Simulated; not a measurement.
This input was run:

```yaml
crystal:
  lattice:
    - [1.7487, 1.0096124157, 6.827]
    - [-1.7487, 1.0096124157, 6.827]
    - [0.0, -2.0192248315, 6.827]
  atoms:
    - { symbol: Ag, position: [0.844, 0.844, 0.844] }
    - { symbol: Cr, position: [0.0, 0.0, 0.0], spin: 3.0 }
    - { symbol: S, position: [0.2659, 0.2659, 0.2659] }
    - { symbol: S, position: [0.7287, 0.7287, 0.7287] }
hamiltonian:
  xc: pbe
  pseudopotentials: { kind: nc, accuracy: standard }
magnetization:
  spin_polarized: true
kpoints:
  mp_grid: { grid: [9, 9, 9] }
  band_path:
    path:
      - [[0.0, 0.0, 0.0], [0.5, 0.0, 0.0], [0.5, 0.1812466927, -0.1812466927]]
      - [[0.8187533073, 0.5, 0.1812466927], [0.5, 0.5, 0.5], [0.0, 0.0, 0.0], [0.3406233464, 0.0, -0.3406233464]]
      - [[0.6593766536, 0.3406233464, 0.0], [0.5, 0.5, 0.0], [0.6593766536, 0.6593766536, 0.1812466927], [0.5, 0.5, 0.5]]
      - [[0.5, 0.0, 0.0], [0.8187533073, 0.3406233464, 0.3406233464]]
    npoints: 14
scf:
  occupations: { method: fermi_dirac, width: 0.05 }
  n_extra_bands: 10
output:
  forces: true
  stress: true
  eigenvalues: true
  fatbands: false
  write_density: true
  write_potential: true
  elf: true
  volumetric_format: npy
```

System: CrAgS2, space group R3m (No. 160), 4 atoms in the primitive cell.

Level of theory: PBE, PseudoDojo standard (PBE files), collinear spin, ferromagnetic start, no spin-orbit coupling, 9×9×9 k mesh, 1279 eV cutoff.

What does the calculation give for the electronic structure? The path is Γ–L–B1|B–Z–Γ–X|Q–F–P1–Z|L–P.

The bands leave a gap. The gap along this path is 0.79 eV and indirect, from the valence-band top between Γ and L to the conduction-band bottom between Γ and X; the smallest direct gap within one spin is 0.91 eV, between Γ and X. The top filled level has spin up and the bottom empty one spin up. The two spin channels differ: the cell has a net moment of 3.0 μB, with spin up in the majority.

The run ends ferromagnetic, with 3.00 μB a cell. A cell with one magnetic atom can't hold antiferromagnetic order, which such compounds often take. LDA, GGA and most meta-GGA functionals understate gaps. In reduced coordinates of the cell that was run, L is (0.5, 0, 0), B1 is (0.5, 0.181, −0.181), B is (0.819, 0.5, 0.181), Z is (0.5, 0.5, 0.5), X is (0.341, 0, −0.341), Q is (0.659, 0.341, 0), F is (0.5, 0.5, 0), P1 is (0.659, 0.659, 0.181) and P is (0.819, 0.341, 0.341).

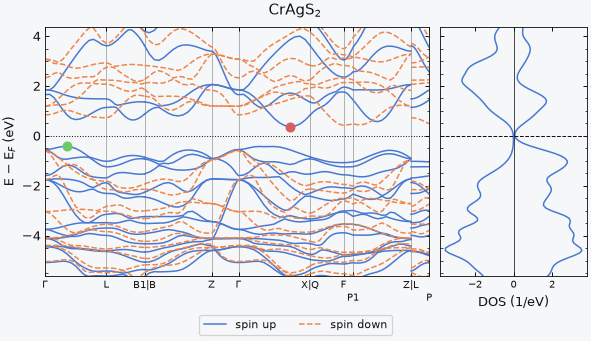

Band structure and density of states. Energies are counted from the Fermi level. Spin-down states are drawn negative. The DOS curve is built from the levels of the k mesh with Gaussians 0.55 eV wide, which also blur the band edges; ripples of that width can come from the mesh.

The PBE band structure behind this (4 atoms in its input) took 3.5 min of wall time on 2 threads of Arm Neoverse V1, with a peak memory of 2.3 GiB. Launch command: `dft run input.yaml --threads 2 --pin off --max-ram 5120MiB --backend cpu --events-out ev --progress --plain --runs-dir out`. The host was shared with other jobs. The program was a development build.
